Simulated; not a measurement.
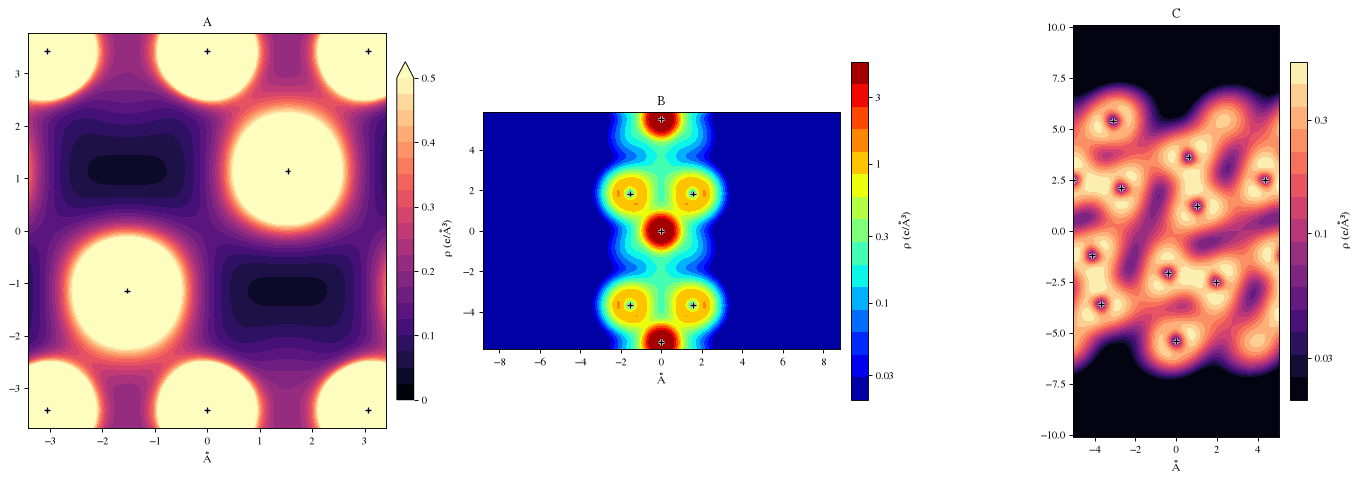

The valence charge density (pseudo) of 3 systems, each on a plane through atoms (crosses mark nuclei in the plane).

Method: DFT r2SCAN, scalar-relativistic, plane waves, PAW.

System 1: WS2, the (110) plane of the conventional cell. Space group P-6m2; a cell that goes back to a database of computed crystals (as listed there, or changed since), not necessarily the ambient phase.

System 2: Si (slab), the (110) plane of the calculation cell, a cut from vacuum to vacuum. 

```yaml
crystal:
  lattice:
    - [5.75667, 0.00000, 0.00000]
    - [-1.91889, 5.42744, 0.00000]
    - [0.00000, 0.00000, 26.75075]
  atoms:
    - { symbol: Si, position: [0.32071, 0.05378, 0.27907] }
    - { symbol: Si, position: [0.20123, 0.62330, 0.29802] }
    - { symbol: Si, position: [0.78183, 0.32515, 0.30877] }
    - { symbol: Si, position: [0.56983, 0.59752, 0.33532] }
    - { symbol: Si, position: [0.19655, 0.98988, 0.36666] }
    - { symbol: Si, position: [0.79464, 0.00193, 0.36546] }
    - { symbol: Si, position: [0.38442, 0.38856, 0.40658] }
    - { symbol: Si, position: [0.13982, 0.64551, 0.42231] }
    - { symbol: Si, position: [0.74154, 0.44562, 0.45644] }
    - { symbol: Si, position: [0.75006, 0.04620, 0.45465] }
    - { symbol: Si, position: [0.35242, 0.85091, 0.49231] }
    - { symbol: Si, position: [0.10091, 0.10242, 0.50769] }
    - { symbol: Si, position: [0.69562, 0.49154, 0.54356] }
    - { symbol: Si, position: [0.29620, 0.50006, 0.54535] }
    - { symbol: Si, position: [0.89551, 0.88982, 0.57769] }
    - { symbol: Si, position: [0.63856, 0.13442, 0.59342] }
    - { symbol: Si, position: [0.23988, 0.94655, 0.63334] }
    - { symbol: Si, position: [0.25193, 0.54464, 0.63454] }
    - { symbol: Si, position: [0.84752, 0.31983, 0.66468] }
    - { symbol: Si, position: [0.57515, 0.53183, 0.69123] }
    - { symbol: Si, position: [0.30378, 0.07071, 0.72093] }
    - { symbol: Si, position: [0.87330, 0.95123, 0.70198] }
```

System 3: TiSb, the (110) plane of the conventional cell. Space group P6₃/mmc; changed on purpose from its base cell (volume × 0.94, shape and atoms relaxed); computed pressure about 7 GPa in this cell; computed without spin polarisation.

```yaml
crystal:
  lattice:
    - [3.95152, 0.00000, 0.00000]
    - [-1.97576, 3.42212, 0.00000]
    - [0.00000, 0.00000, 6.12337]
  atoms:
    - { symbol: Ti, position: [0.00000, 0.00000, 0.00000] }
    - { symbol: Ti, position: [0.00000, 0.00000, 0.50000] }
    - { symbol: Sb, position: [0.33333, 0.66667, 0.25000] }
    - { symbol: Sb, position: [0.66667, 0.33333, 0.75000] }
```

### Which map belongs to which system?

Panel A is system 3, TiSb: the plane holds Ti and Sb. Ti–Sb (2.75 Å): ρ is about 0.33 e/Å³ halfway. Panel B is system 1, WS2: the plane holds W and S. W–S (2.41 Å): ρ at the midpoint is about 0.64 e/Å³. Panel C is system 2, Si: the plane holds Si. Si–Si (2.40 Å): ρ is about 0.54 e/Å³ halfway.

Wall time of the runs: r2SCAN cell relaxation (3 atoms), 88 s on one thread of Intel Xeon Platinum 8259CL (Skylake/Cascade Lake); r2SCAN fixed-volume relaxation (4 atoms), 90 s on one thread of Arm Neoverse V2; r2SCAN relaxation (22 atoms), 38 min on 2 threads of Arm Neoverse V1. Launch command of the longest: `dft run input.yaml --threads 2 --pin off --max-ram 5120MiB --backend cpu --events-out ev --progress --plain --runs-dir out`. The times give a sense of scale, and aren't a controlled comparison. The hosts were shared, so the times are rough. The program was a development build.
